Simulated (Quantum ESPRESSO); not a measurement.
# NiO (P1) in Quantum ESPRESSO: convergence with wavefunction cutoff

Aim: find how far wavefunction cutoff must go before the results for NiO settle, at PBE. This setting moves, with any that are tied to it; all else stays.

Program: Quantum ESPRESSO 7.5. These are calculated values, not measurements. Logs are shortened: lines on timing, memory, paths and dates and some standing lists are left out, and cuts for length are marked.

**1. The cell of the first run**

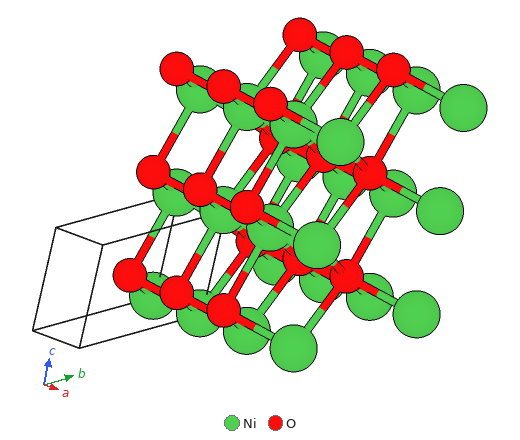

The structure, seen slightly off an axis (nickel green, oxygen red).

The cell isn't the ideal one: atoms moved at random, drawn with an rms of 0.1 Å.

**2. With wavefunction cutoff 42 Ry**

The input, pw.in:

```
&CONTROL
  calculation = 'scf'
  prefix = 'pwscf'
  outdir = './tmp'
  pseudo_dir = './pseudo'
  tprnfor = .true.
  tstress = .true.
  disk_io = 'nowf'
/
&SYSTEM
  ibrav = 0
  nat = 2
  ntyp = 2
  ecutwfc = 42
  nbnd = 22
  occupations = 'smearing'
  smearing = 'fd'
  degauss = 0.00734986
  nspin = 2
  starting_magnetization(1) = 0.0556
  starting_magnetization(2) = 0
/
&ELECTRONS
  conv_thr = 4d-10
  electron_maxstep = 120
  mixing_beta = 0.3
/
ATOMIC_SPECIES
Ni    58.6934 Ni.upf
O     15.9990 O.upf
CELL_PARAMETERS angstrom
   0.0000000000    2.0859016414    2.0859016414
   2.0859016414    0.0000000000    2.0859016414
   2.0859016414    2.0859016414    0.0000000000
ATOMIC_POSITIONS crystal
Ni     0.0054750000   -0.0250590000    0.0180890000
O      0.5168140000    0.5086400000    0.4567700000
K_POINTS automatic
4 4 4 0 0 0
```

Potentials or basis: PseudoDojo 0.5 SR PBE stringent.

The run is started by

```
> OMP_NUM_THREADS=1 pw.x -in pw.in > pw.out
```

pw.out:

```text
This program is part of the open-source Quantum ESPRESSO suite
     for quantum simulation of materials; please cite
[... 6 lines left out ...]
     --------------------
     sticks:   dense  smooth     PW     G-vecs:    dense   smooth      PW
     Sum         361     361    121                 4573     4573     869

     Using Slab Decomposition

     bravais-lattice index     =            0
     lattice parameter (alat)  =       5.5745  a.u.
     unit-cell volume          =     122.4921 (a.u.)^3
     number of atoms/cell      =            2
     number of atomic types    =            2
     number of electrons       =        24.00
     number of Kohn-Sham states=           22
     kinetic-energy cutoff     =      42.0000  Ry
     charge density cutoff     =     168.0000  Ry
     scf convergence threshold =      4.0E-10
     mixing beta               =       0.3000
     number of iterations used =            8  plain     mixing
     Exchange-correlation= PBE
                           (   1   4   3   4   0   0   0)

     celldm(1)=   5.574523  celldm(2)=   0.000000  celldm(3)=   0.000000
     celldm(4)=   0.000000  celldm(5)=   0.000000  celldm(6)=   0.000000

     crystal axes: (cart. coord. in units of alat)
               a(1) = (   0.000000   0.707107   0.707107 )
               a(2) = (   0.707107   0.000000   0.707107 )
               a(3) = (   0.707107   0.707107   0.000000 )

     reciprocal axes: (cart. coord. in units 2 pi/alat)
               b(1) = ( -0.707107  0.707107  0.707107 )
               b(2) = (  0.707107 -0.707107  0.707107 )
               b(3) = (  0.707107  0.707107 -0.707107 )

     PseudoPot. # 1 for Ni read from file:
     Ni.upf
     Pseudo is Norm-conserving + core correction, Zval = 18.0
     Generated using ONCVPSP code by D. R. Hamann
     Using radial grid of 1372 points,  6 beta functions with:
                l(1) =   0
                l(2) =   0
                l(3) =   1
                l(4) =   1
                l(5) =   2
                l(6) =   2

     PseudoPot. # 2 for O  read from file:
     O.upf
     Pseudo is Norm-conserving + core correction, Zval =  6.0
     Generated using ONCVPSP code by D. R. Hamann
     Using radial grid of  936 points,  5 beta functions with:
                l(1) =   0
                l(2) =   0
                l(3) =   1
                l(4) =   1
                l(5) =   2

     atomic species   valence    mass     pseudopotential
     Ni               18.00    58.69340     Ni( 1.00)
     O                 6.00    15.99900     O ( 1.00)

     Starting magnetic structure
     atomic species   magnetization
     Ni              0.056
     O               0.000

     No symmetry found

   Cartesian axes

     site n.     atom                  positions (alat units)
         1        Ni     tau(   1) = (  -0.0049285   0.0166623  -0.0138480  )
         2        O      tau(   2) = (   0.6826480   0.6884278   0.7251055  )

     number of k points=    36  Fermi-Dirac smearing, width (Ry)=  0.0073
                       cart. coord. in units 2pi/alat
        k(    1) = (   0.0000000   0.0000000   0.0000000), wk =   0.0156250
        k(    2) = (   0.1767767   0.1767767  -0.1767767), wk =   0.0312500
        k(    3) = (  -0.3535534  -0.3535534   0.3535534), wk =   0.0156250
        k(    4) = (   0.3535534   0.0000000   0.0000000), wk =   0.0312500
        k(    5) = (  -0.1767767  -0.5303301   0.5303301), wk =   0.0312500
        k(    6) = (   0.0000000  -0.3535534   0.3535534), wk =   0.0312500
[... 28 lines left out ...]
        k(   35) = (   0.3535534  -0.7071068   0.0000000), wk =   0.0312500
        k(   36) = (   0.7071068  -0.0000000   0.3535534), wk =   0.0312500

     Dense  grid:     4573 G-vectors     FFT dimensions: (  24,  24,  24)

     Check: negative core charge=   -0.000635
     Generating pointlists ...
     new r_m :   0.2775 (alat units)  1.5471 (a.u.) for type    1
     new r_m :   0.2775 (alat units)  1.5471 (a.u.) for type    2

     Initial potential from superposition of free atoms

     starting charge      23.9998, renormalised to      24.0000
     Starting wfcs are   14 randomized atomic wfcs +    8 random wfcs

     Self-consistent Calculation

     iteration #  1     ecut=    42.00 Ry     beta= 0.30
     Davidson diagonalization with overlap
     ethr =  1.00E-02,  avg # of iterations =  6.0

     total energy              =    -365.04205994 Ry
     estimated scf accuracy    <       3.46057731 Ry

     total magnetization       =     1.35 Bohr mag/cell
     absolute magnetization    =     1.35 Bohr mag/cell
[... 138 lines left out ...]
     total magnetization       =     1.37 Bohr mag/cell
     absolute magnetization    =     1.37 Bohr mag/cell

     iteration # 16     ecut=    42.00 Ry     beta= 0.30
     Davidson diagonalization with overlap
     ethr =  2.86E-12,  avg # of iterations =  2.0

     Magnetic moment per site  (integrated on atomic sphere of radius R)
     atom   1 (R=0.278)  charge= 15.2565  magn=  1.0341
     atom   2 (R=0.278)  charge=  5.3595  magn=  0.2298

     End of self-consistent calculation

 ------ SPIN UP ------------

          k = 0.0000 0.0000 0.0000 (   537 PWs)   bands (ev):

  -101.4418 -57.3298 -57.3004 -57.2574  -6.0501  11.4173  11.4566  11.5040
    12.8461  12.8904  13.2329  13.3293  13.5096  15.8383  33.0702  35.1551
    35.3275  35.5877  36.8827  37.0932  37.4494  42.5957

          k = 0.1768 0.1768-0.1768 (   564 PWs)   bands (ev):

  -101.4931 -57.7791 -57.7619 -57.7309  -5.4518   8.3859   9.5464   9.5819
    12.7077  12.7166  13.1186  14.7025  14.7524  18.9119  27.4300  31.2889
    31.3326  35.3264  38.2740  38.2789  43.7539  46.7877
[... 199 lines left out ...]
          k = 0.7071-0.0000 0.3536 (   560 PWs)   bands (ev):

  -101.4818 -57.6657 -57.6275 -57.5477  -4.5905   8.5023   8.6300   8.7636
    13.1162  13.4226  13.5974  13.6507  14.4109  22.5531  26.1388  26.1960
    28.2937  37.7646  37.8599  46.2938  47.1351  47.7003

 ------ SPIN DOWN ----------

          k = 0.0000 0.0000 0.0000 (   537 PWs)   bands (ev):

  -100.4483 -56.1542 -56.1391 -56.1127  -5.6704  11.9240  12.0207  12.0565
    13.6563  13.8408  14.1451  14.8071  14.8921  16.1669  33.0912  35.4079
    35.5883  35.8318  37.2600  37.4408  37.7701  43.0977

          k = 0.1768 0.1768-0.1768 (   564 PWs)   bands (ev):

  -100.4987 -56.6423 -56.5951 -56.5794  -5.0573   8.7771  10.4346  10.4527
    13.5455  13.5710  13.7903  16.1042  16.1144  19.2743  27.7028  31.5896
    31.6442  35.5269  38.5580  38.5674  43.9422  47.2398
[... 199 lines left out ...]
          k = 0.7071-0.0000 0.3536 (   560 PWs)   bands (ev):

  -100.4884 -56.5031 -56.4832 -56.3928  -4.1454   8.9198   8.9830   9.3873
    14.2143  14.2889  14.4184  15.0745  15.9733  23.0356  26.4592  26.5187
    28.5960  38.0102  38.0980  46.7550  47.5064  47.8125

     the Fermi energy is    15.1977 ev

!    total energy              =    -365.71481957 Ry
     estimated scf accuracy    <          2.6E-11 Ry
     smearing contrib. (-TS)   =      -0.00208530 Ry
     internal energy E=F+TS    =    -365.71273427 Ry

     The total energy is F=E-TS. E is the sum of the following terms:
     one-electron contribution =    -176.34066704 Ry
     hartree contribution      =     100.02378852 Ry
     xc contribution           =     -50.47339382 Ry
     ewald contribution        =    -238.92246193 Ry

     total magnetization       =     1.37 Bohr mag/cell
     absolute magnetization    =     1.37 Bohr mag/cell

     convergence has been achieved in  16 iterations

     Forces acting on atoms (cartesian axes, Ry/au):

     atom    1 type  1   force =    -0.00173195   -0.00073485    0.00134846
     atom    2 type  2   force =     0.00173195    0.00073485   -0.00134846

     Total force =     0.003274     Total SCF correction =     0.000011

     Computing stress (Cartesian axis) and pressure

          total   stress  (Ry/bohr**3)                   (kbar)     P=   -18038.56
  -0.12274120  -0.00002251   0.00002108       -18055.85       -3.31        3.10
  -0.00002251  -0.12253403   0.00002991           -3.31   -18025.38        4.40
   0.00002108   0.00002991  -0.12259569            3.10        4.40   -18034.45

=------------------------------------------------------------------------------=
   JOB DONE.
=------------------------------------------------------------------------------=
```

Wall time 15 s (1 thread of Intel Xeon Platinum 8488C (Sapphire Rapids), shared host); peak memory 0.05 GiB.

What came out:

| Quantity | Value |
| --- | --- |
| Free energy | -4975.8036 eV |
| Pressure | -1803.9 GPa |
| Largest force | 0.060 eV/Å |
| Band gap on the k mesh | none (metal or under the smearing width) |
| Net moment | 1.37 μB per cell |
| Absolute moment | 1.37 μB per cell |
| Site moments | Ni +1.03; O +0.23 μB |
| Valence electrons inside the program's atomic spheres | Ni 15.26; O 5.36 |

**3. With wavefunction cutoff 52 Ry**

pw.in, as its differences from that of step 2:

```diff
@@ -13,3 +13,3 @@
   ntyp = 2
-  ecutwfc = 42
+  ecutwfc = 52
   nbnd = 22
```

Potentials or basis: PseudoDojo 0.5 SR PBE stringent.

The run is started by

```
> OMP_NUM_THREADS=1 pw.x -in pw.in > pw.out
```

Run time: 14 s. Hardware: 1 thread of Intel Xeon Platinum 8488C (Sapphire Rapids), shared host; peak memory 0.05 GiB.

What came out:

```yaml
Free_energy: -5026.5199 eV
Pressure: -943.6 GPa
Largest_force: 0.593 eV/Å
Band_gap_on_the_k_mesh: none (metal or under the smearing width)
Net_moment: 1.61 μB per cell
Absolute_moment: 1.62 μB per cell
Site_moments: Ni +1.25; O +0.27 μB
Valence_electrons_inside_the_program's_atomic_spheres: Ni 15.39; O 5.42
```

**4. With wavefunction cutoff 62 Ry**

pw.in, as its differences from that of step 3:

```diff
@@ -13,3 +13,3 @@
   ntyp = 2
-  ecutwfc = 52
+  ecutwfc = 62
   nbnd = 22
```

The run is started by

```
> OMP_NUM_THREADS=1 pw.x -in pw.in > pw.out
```

Wall time 25 s (1 thread of Intel Xeon Platinum 8488C (Sapphire Rapids), shared host); peak memory 0.06 GiB.

What came out:

```yaml
Free_energy: -5046.0924 eV
Pressure: -399.1 GPa
Largest_force: 0.515 eV/Å
Band_gap_on_the_k_mesh: none (metal or under the smearing width)
Net_moment: 1.53 μB per cell
Absolute_moment: 1.54 μB per cell
Site_moments: Ni +1.22; O +0.25 μB
Valence_electrons_inside_the_program's_atomic_spheres: Ni 15.46; O 5.43
```

**5. With wavefunction cutoff 73 Ry**

pw.in, as its differences from that of step 4:

```diff
@@ -13,3 +13,3 @@
   ntyp = 2
-  ecutwfc = 62
+  ecutwfc = 73
   nbnd = 22
```

The run is started by

```
> OMP_NUM_THREADS=1 pw.x -in pw.in > pw.out
```

Run time: 27 s. Hardware: 1 thread of Intel Xeon Platinum 8488C (Sapphire Rapids), shared host; peak memory 0.07 GiB.

What came out:

```yaml
Free_energy: -5052.6934 eV
Pressure: -105.6 GPa
Largest_force: 0.621 eV/Å
Band_gap_on_the_k_mesh: none (metal or under the smearing width)
Net_moment: 1.58 μB per cell
Absolute_moment: 1.58 μB per cell
Site_moments: Ni +1.26; O +0.25 μB
Valence_electrons_inside_the_program's_atomic_spheres: Ni 15.46; O 5.44
```

**6. With wavefunction cutoff 83 Ry**

pw.in, as its differences from that of step 5:

```diff
@@ -13,3 +13,3 @@
   ntyp = 2
-  ecutwfc = 73
+  ecutwfc = 83
   nbnd = 22
```

Potentials or basis: PseudoDojo 0.5 SR PBE stringent.

The run is started by

```
> OMP_NUM_THREADS=1 pw.x -in pw.in > pw.out
```

Run time: 43 s. Hardware: 1 thread of Intel Xeon Platinum 8488C (Sapphire Rapids), shared host; peak memory 0.08 GiB.

Results (log left out):

```yaml
Free_energy: -5053.9727 eV
Pressure: -17.9 GPa
Largest_force: 0.618 eV/Å
Band_gap_on_the_k_mesh: none (metal or under the smearing width)
Net_moment: 1.59 μB per cell
Absolute_moment: 1.60 μB per cell
Site_moments: Ni +1.27; O +0.25 μB
Valence_electrons_inside_the_program's_atomic_spheres: Ni 15.46; O 5.44
```

**7. With wavefunction cutoff 94 Ry**

pw.in, as its differences from that of step 6:

```diff
@@ -13,3 +13,3 @@
   ntyp = 2
-  ecutwfc = 83
+  ecutwfc = 94
   nbnd = 22
```

The run is started by

```
> OMP_NUM_THREADS=1 pw.x -in pw.in > pw.out
```

Run time: 42 s. Hardware: 1 thread of Intel Xeon Platinum 8488C (Sapphire Rapids), shared host; peak memory 0.1 GiB.

Results (log left out):

```
Free energy                                           : -5054.1786 eV
Pressure                                              : 3.4 GPa
Largest force                                         : 0.610 eV/Å
Band gap on the k mesh                                : none (metal or under the smearing width)
Net moment                                            : 1.60 μB per cell
Absolute moment                                       : 1.61 μB per cell
Site moments                                          : Ni +1.28; O +0.25 μB
Valence electrons inside the program's atomic spheres : Ni 15.46; O 5.44
```

**8. With wavefunction cutoff 104 Ry**

pw.in, as its differences from that of step 7:

```diff
@@ -13,3 +13,3 @@
   ntyp = 2
-  ecutwfc = 94
+  ecutwfc = 104
   nbnd = 22
```

The run is started by

```
> OMP_NUM_THREADS=1 pw.x -in pw.in > pw.out
```

Wall time 60 s (1 thread of Intel Xeon Platinum 8488C (Sapphire Rapids), shared host); peak memory 0.11 GiB.

The run converged. Its results:

```yaml
Free_energy: -5054.1910 eV
Pressure: 5.5 GPa
Largest_force: 0.609 eV/Å
Band_gap_on_the_k_mesh: none (metal or under the smearing width)
Net_moment: 1.60 μB per cell
Absolute_moment: 1.61 μB per cell
Site_moments: Ni +1.28; O +0.25 μB
Valence_electrons_inside_the_program's_atomic_spheres: Ni 15.45; O 5.44
```

**9. With wavefunction cutoff 125 Ry**

pw.in, as its differences from that of step 8:

```diff
@@ -13,3 +13,3 @@
   ntyp = 2
-  ecutwfc = 104
+  ecutwfc = 125
   nbnd = 22
```

Potentials or basis: PseudoDojo 0.5 SR PBE stringent.

The run is started by

```
> OMP_NUM_THREADS=1 pw.x -in pw.in > pw.out
```

It took 75 s on 1 thread of Intel Xeon Platinum 8488C (Sapphire Rapids), shared host; peak memory 0.13 GiB.

Results (log left out):

* Free energy: -5054.1924 eV
* Pressure: 5.5 GPa
* Largest force: 0.609 eV/Å
* Band gap on the k mesh: none (metal or under the smearing width)
* Net moment: 1.60 μB per cell
* Absolute moment: 1.61 μB per cell
* Site moments: Ni +1.28; O +0.25 μB
* Valence electrons inside the program's atomic spheres: Ni 15.45; O 5.44

**10. With wavefunction cutoff 156 Ry**

pw.in, as its differences from that of step 9:

```diff
@@ -13,3 +13,3 @@
   ntyp = 2
-  ecutwfc = 125
+  ecutwfc = 156
   nbnd = 22
```

The run is started by

```
> OMP_NUM_THREADS=1 pw.x -in pw.in > pw.out
```

Wall time 98 s (1 thread of Intel Xeon Platinum 8488C (Sapphire Rapids), shared host); peak memory 0.17 GiB.

The run converged. Its results:

| Quantity | Value |
| --- | --- |
| Free energy | -5054.1935 eV |
| Pressure | 5.6 GPa |
| Largest force | 0.609 eV/Å |
| Band gap on the k mesh | none (metal or under the smearing width) |
| Net moment | 1.60 μB per cell |
| Absolute moment | 1.61 μB per cell |
| Site moments | Ni +1.28; O +0.25 μB |
| Valence electrons inside the program's atomic spheres | Ni 15.45; O 5.44 |

**11. Result**

| wavefunction cutoff | energy less the tightest run, at zero smearing (meV/atom) | pressure (GPa) | largest force (eV/Å) | absolute moment (μB) | SCF cycles | CPU time (s) | peak memory (GiB) |
| --- | --- | --- | --- | --- | --- | --- | --- |
| 42 Ry | 39192.83 | -1803.86 | 0.060 | 1.37 | 16 | 15 | 0.05 |
| 52 Ry | 13839.35 | -943.64 | 0.593 | 1.62 | 15 | 14 | 0.05 |
| 62 Ry | 4050.25 | -399.10 | 0.515 | 1.54 | 14 | 25 | 0.06 |
| 73 Ry | 750.31 | -105.64 | 0.621 | 1.58 | 15 | 27 | 0.07 |
| 83 Ry | 110.41 | -17.93 | 0.618 | 1.60 | 15 | 43 | 0.08 |
| 94 Ry | 7.46 | 3.36 | 0.610 | 1.61 | 15 | 42 | 0.1 |
| 104 Ry | 1.23 | 5.49 | 0.609 | 1.61 | 15 | 60 | 0.11 |
| 125 Ry | 0.54 | 5.54 | 0.609 | 1.61 | 15 | 75 | 0.13 |
| 156 Ry | 0.00 | 5.56 | 0.609 | 1.61 | 15 | 98 | 0.17 |

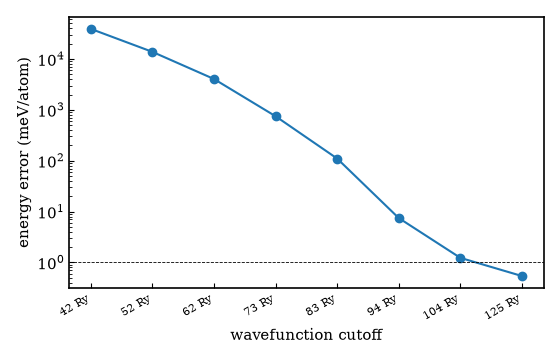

Size of the energy error against the tightest run, which is left out; errors under 0.01 meV/atom are drawn at 0.01, and the dashed line marks 1 meV/atom.

Against the tightest run, the energy stays within 1 meV/atom from 125 Ry on; the pressure stays within 0.1 GPa from 104 Ry on; the largest force stays within 0.005 eV/Å from 94 Ry on; the absolute moment stays within 0.02 μB from 83 Ry on. The tightest run that finished is the yardstick and may itself not be fully converged.

Caveats: all runs use coarse meshes; a cell with one magnetic atom can't hold antiferromagnetic order, which such compounds often take; semilocal functionals often make such compounds metallic where correlation or magnetic order opens a gap, which also shifts bond lengths.
